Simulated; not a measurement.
## The band gap of InP, sorted by core time

**What was measured.** The band gap of InP (F-43m) is reported as 1.42 eV at 1.6 K (a printed reference work). The runs below try to reproduce it.

The structure is cubic, space group F-43m (No. 216). The conventional cell has a = 5.861 Å, b = 5.861 Å, c = 5.861 Å, α = 90.00°, β = 90.00°, γ = 90.00°. In (site symmetry -43m) is surrounded by 4 P at 2.54 Å. P (site symmetry -43m) is surrounded by 4 In at 2.54 Å.

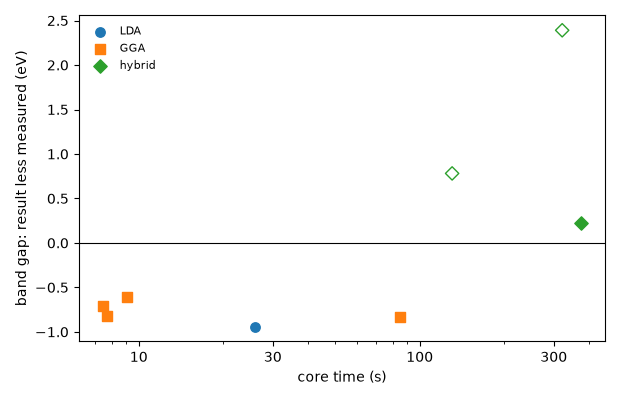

Miss against cost for the timed runs; open symbols mark coarse meshes.

```tsv
rung	level	program and potentials	cutoff (eV)	k mesh	smearing	task	spin	core time	chip	band gap (eV)	miss (eV)	notes
GGA	PBE	unnamed code, built-in PAW	420	8 × 8 × 8	fermi-dirac 0.05	band structure	off	7.4 s	Arm Neoverse V1	0.72	-0.70	-
GGA	BLYP	unnamed code, built-in PAW	420	8 × 8 × 8	fermi-dirac 0.05	band structure	off	7.7 s	Intel Xeon	0.60	-0.82	potentials made for PBE, which the program adapts in part
GGA	revPBE	unnamed code, built-in PAW	420	8 × 8 × 8	fermi-dirac 0.05	band structure	off	9.1 s	Intel Xeon	0.81	-0.61	potentials made for PBE, which the program adapts in part
LDA	LDA	unnamed code, built-in PAW	420	6 × 6 × 6	fixed	elastic constants	off	26 s	Intel Xeon	0.48	-0.94	potentials made for PBE, which the program adapts in part
GGA	PBEsol	unnamed code, built-in PAW	420	8 × 8 × 8	fixed	band structure	non-collinear, ferrimagnetic start, SOC	85 s	Arm Neoverse V1	0.59	-0.83	potentials made for PBE, which the program adapts in part
hybrid	PBE0	unnamed code, built-in PAW	420	4 × 4 × 4	fermi-dirac 0.05	band structure	off	2.2 min	Arm Neoverse V2	2.20	+0.78	coarse mesh; potentials made for PBE, which the program adapts in part
hybrid	r2SCAN50	unnamed code, built-in PAW	500	4 × 4 × 4	fermi-dirac 0.05	band structure	off	5.4 min	Intel Xeon	3.81	+2.39	coarse mesh; potentials made for PBE, which the program adapts in part
hybrid	r2SCANh	unnamed code, built-in PAW	500	5 × 5 × 5	fermi-dirac 0.05	band structure	off	6.3 min	Arm Neoverse V1	1.64	+0.22	potentials made for PBE, which the program adapts in part
```

Times are single runs on shared hosts and different chips, so they are rough; meshes, cutoffs and the tasks' sizes weigh on the time. Gaps are the least found on the k mesh or the band path, and a mesh can miss the band edges. Smearing widths are in eV. The cell comes from a database and isn't always the measured one. Meshes differ between rows, which moves values too. All levels ran on this one cell, unrelaxed unless noted. Meshes are those of the run's cell of 2 atoms unless a note names another. Misses use the values as printed. Runs on faulty files, with rough fits or with known faults for this quantity aren't shown.

By rung: LDA 0.48; GGA 0.60 to 0.81; GGA with SOC 0.59; hybrid 1.64; hybrid on coarse meshes 2.20 to 3.81 (eV). Measured: 1.42 eV at 1.6 K (a printed reference work). Closest, coarse meshes and atomic bases left aside, is r2SCANh (+0.22 eV), and PBE misses by -0.70 eV on plain settings. LDA and GGA gaps fall short mostly because these functionals lack the derivative discontinuity; the runs are for a static lattice, while measurements hold temperature and zero-point motion.
